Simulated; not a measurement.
Consider ZrO$_{2}$.

The calculation's input:

```
crystal:
  lattice:
    - [0.0, 2.535, 2.535]
    - [2.535, 0.0, 2.535]
    - [2.535, 2.535, 0.0]
  atoms:
    - { symbol: Zr, position: [0.0, 0.0, 0.0] }
    - { symbol: O, position: [0.25, 0.25, 0.25] }
    - { symbol: O, position: [0.75, 0.75, 0.75] }
basis:
  ecutwfc: 420
kpoints:
  mp_grid: { grid: [8, 8, 8] }
hamiltonian:
  xc: pbe
scf:
  occupations: { method: gaussian, width: 0.02 }
output:
  forces: true
  stress: true
  eigenvalues: true
  write_density: true
  write_potential: true
  elf: true
  volumetric_format: npy
relax:
  adjacent_minimum: "off"
  f_tol: 0.005
  max_steps: 80
  cell: { stress_tol: 0.05 }
```

Launched as:

```sh
dft run input.yaml --threads 1 --pin off --max-ram 2560MiB --backend cpu --events-out ev --progress --plain --runs-dir out
```

Below, planes, directions and counts refer to the conventional cell (a = 5.12 Å, b = 5.12 Å, c = 5.12 Å, α = 90.00°, β = 90.00°, γ = 90.00°).

The fields are those of the run's last geometry, not of the input's.

Space group Fm-3m.

All numbers below come from an electronic-structure code, DFT PBE, scalar-relativistic, plane waves, PAW.

### What will maps of the valence pseudo-density and electron localisation function show?

Zr–O (2.22 Å): ρ at the midpoint is about 0.51 e/Å³; the ELF peaks at about 0.85 in the valence shell of O, 0.6 Å from its nucleus, and drops to about 0.20 between the two atoms; no shared electron pair shows on this line.

### Metal or insulator at this level of theory?

It is gapped, with a Kohn–Sham gap of 3.3 eV at the computed k-points, an upper bound to the gap of this method.

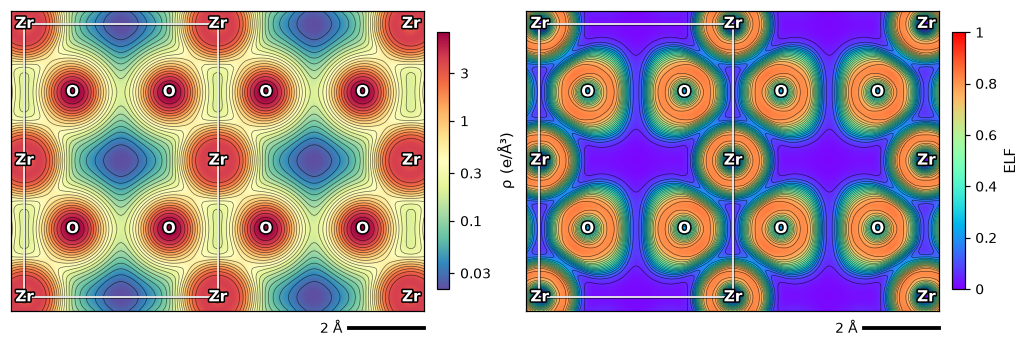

Computed valence pseudo-density and electron localisation function on the (101) plane of the conventional cell, in this order. 

In a PAW calculation such maps are meaningful between the atoms, not at the nuclei.

Cost: a run of the PBE cell relaxation behind this (3 atoms in its input) needed 11 s (wall time) on one thread of Arm Neoverse N1. The host was shared with other jobs. The program was a development build.
